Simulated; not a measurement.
Take the following structure.

```
Ga Au
1.0
     4.28719    0.00000    0.00000
     0.00000    4.28719    0.00000
     0.00000    0.00000    6.06300
Ga Au
4 2
Direct
  0.00000 0.50000 0.25000
  0.50000 0.00000 0.25000
  0.50000 0.00000 0.75000
  0.00000 0.50000 0.75000
  0.50000 0.50000 0.48516
  0.00000 0.00000 0.98516
```

### Summarise the structure in words.

The formula is Ga2Au. Space group: I4mm (No. 107). Lattice: body-centred tetragonal. It has 6 atoms to the cell (4 Ga, 2 Au). The neighbours of Ga are four Au in a tetrahedral arrangement at 2.57 to 2.68 Å. About every Au there are eight Ga in a cubic arrangement at 2.57 to 2.68 Å. The bonds build a three-dimensional framework.

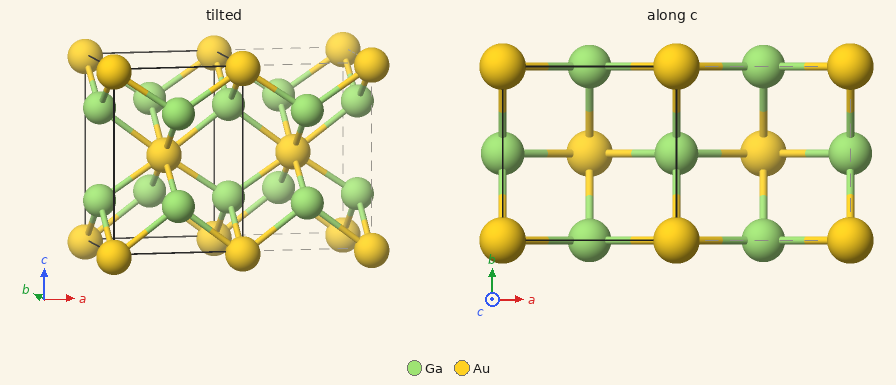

The crystal in a ball-and-stick representation, seen slightly off an axis and along the c axis. Solid lines give the conventional unit cell, repeated here 2×1×1 times. Colours: gallium green, gold yellow.

The structure comes from a structure as deposited in the Crystallography Open Database. The cell was then strained or its atoms displaced on purpose. It was run through an electronic-structure code as a DFT input.

At this level of theory the run's own cell isn't at rest (force components up to 0.6 eV/Å), so its distances can differ from those at equilibrium, the more so the softer the solid.

Run time: the PBEsol single point behind this (3 atoms in its input) took 27 s of wall time on one thread (processor not recorded). The command was `dft run input.yaml --threads 1 --pin off --max-ram 1331MiB --backend cpu --events-out ev --progress --plain --runs-dir out`. The program was a development build.
